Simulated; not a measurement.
```
CELL_PARAMETERS angstrom
9.27930 0.00000 0.00000
0.00000 9.27930 0.00000
0.00000 0.00000 9.27930
ATOMIC_POSITIONS crystal
K 0.25000 0.25000 0.25000
K 0.75000 0.75000 0.25000
K 0.75000 0.25000 0.75000
K 0.25000 0.75000 0.75000
K 0.75000 0.25000 0.25000
K 0.25000 0.75000 0.25000
K 0.25000 0.25000 0.75000
K 0.75000 0.75000 0.75000
Pt 0.00000 0.00000 0.00000
Pt 0.50000 0.50000 0.00000
Pt 0.50000 0.00000 0.50000
Pt 0.00000 0.50000 0.50000
Cl 0.24829 0.00000 0.00000
Cl 0.74829 0.50000 0.00000
Cl 0.74829 0.00000 0.50000
Cl 0.24829 0.50000 0.50000
Cl 0.00000 0.24829 0.00000
Cl 0.50000 0.74829 0.00000
Cl 0.50000 0.24829 0.50000
Cl 0.00000 0.74829 0.50000
Cl 0.75171 0.00000 0.00000
Cl 0.25171 0.50000 0.00000
Cl 0.25171 0.00000 0.50000
Cl 0.75171 0.50000 0.50000
Cl 0.50000 0.25171 0.00000
Cl 0.00000 0.75171 0.00000
Cl 0.00000 0.25171 0.50000
Cl 0.50000 0.75171 0.50000
Cl 0.00000 0.00000 0.24829
Cl 0.50000 0.50000 0.24829
Cl 0.50000 0.00000 0.74829
Cl 0.00000 0.50000 0.74829
Cl 0.50000 0.00000 0.25171
Cl 0.00000 0.50000 0.25171
Cl 0.00000 0.00000 0.75171
Cl 0.50000 0.50000 0.75171
```

Space group Fm-3m; computed pressure about 5 GPa in this cell.

Level of theory: DFT, PAW plane waves, r2SCAN.

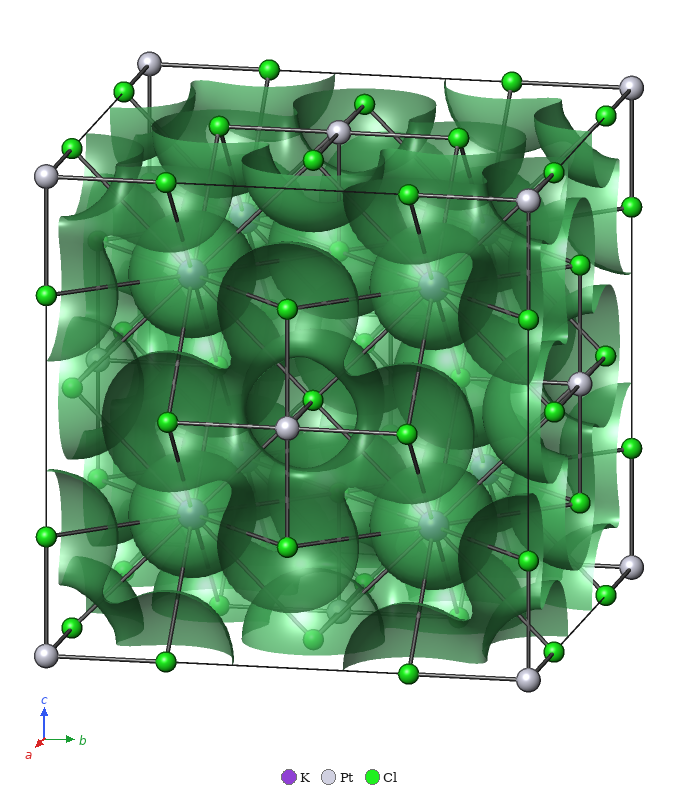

K2PtCl6. Isosurface of the valence pseudo-density at 0.15 e/Å³ (green), seen slightly off an axis. Sticks mark near contacts.

The density is the valence pseudo-density of a PAW calculation; it isn't the true density close to the nuclei.

How is the density connected at this value?

Answer. At this value the density breaks into separate islands; it holds about 90 % of the electrons treated as valence (semicore included). It bridges the shortest Pt–Cl (2.30 Å) contacts, where the density stays above the isovalue. It is pinched off along the shortest K–Cl (3.28 Å) contacts. On the grid the lowest density along these lines, outside the cores, is 0.72 e/Å³ (Pt–Cl, 2.30 Å) and 0.06 e/Å³ (K–Cl, 3.28 Å).

What Bader charges does the calculation give?

Answer. Electrons move from K and Pt towards Cl. Bader charges: K +0.87, Pt +1.06 and Cl −0.47 e.

Time and hardware: the run behind this (9 atoms in its input) took 81 s on 2 threads of Arm Neoverse V2. Command: `dft run input.yaml --threads 2 --pin off --max-ram 3584MiB --backend cpu --events-out ev --progress --plain --runs-dir out`. The host was shared with other jobs. The program was a development build.
